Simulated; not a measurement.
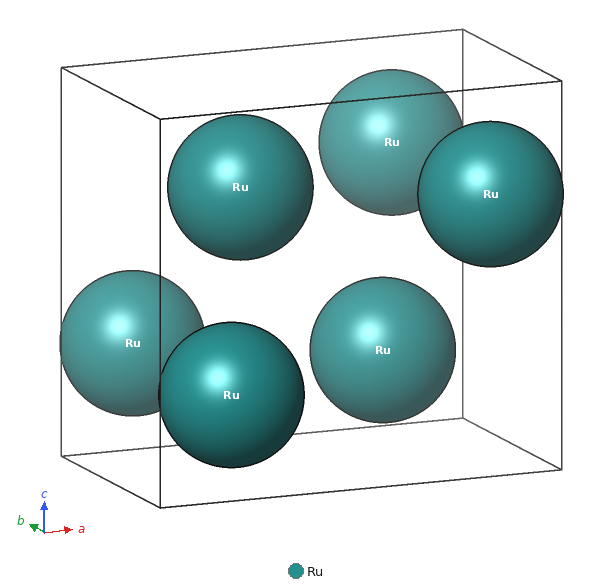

This spheres-only model is shown slightly off an axis. Atoms at the boundary of the conventional unit cell (the box) are drawn once for each face, edge or corner they touch.

Question: Give the number of atoms in the outlined cell.

Answer: 4 (ruthenium), counting shared atoms by their share.

Question: Identify the Bravais lattice.

Answer: Base-centred monoclinic.

Question: Space group?

Answer: C2/m (No. 12), with Ru on 4i.

Provenance: a structure as deposited in the Crystallography Open Database. The cell was then strained or its atoms displaced on purpose. A calculation with the program used it as input.

At this level of theory the run's own cell isn't at rest (compressed, at 6 GPa and force components up to 2.6 eV/Å), so its distances can differ from those at equilibrium, the more so the softer the solid.

The r2SCAN single point behind this (2 atoms in its input) took 2.5 min of wall time on one thread of Intel Xeon Platinum 8259CL (Skylake/Cascade Lake), with a peak memory of 1.2 GiB. The host was shared, so the time is rough. The program was a development build.
